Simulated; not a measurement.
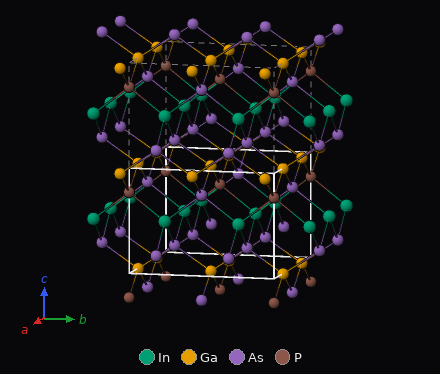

In₂Ga₂As₃P (space group Cmm2, No. 35): the end point of a relaxation with the program, DFT PBEsol, scalar-relativistic, plane waves, PAW.

Bonds are taken as As–Ga below 2.8 Å, As–In below 2.9 Å, Ga–P below 2.7 Å and In–P below 2.9 Å. Simplification: prune 0- and 1-connected atoms, fold 2-connected ones into links.

What kind of net remains, and which atoms are its nodes?

Answer. A uninodal 4-connected, three-periodic net: In, Ga, As and P are 4-connected nodes.

Name the underlying net.

Answer. It is the dia net, known from diamond, zinc blende and cristobalite.

Is the net interpenetrated?

Answer. It is a single net, without interpenetration.

How many nodes does the smallest cycle have?

Answer. Six.

The PBEsol cell relaxation behind this (8 atoms in its input) needed 8 min of wall time on one thread of Arm Neoverse V1, with a peak memory of 0.74 GiB. The host was shared with other jobs. The program was a development build.
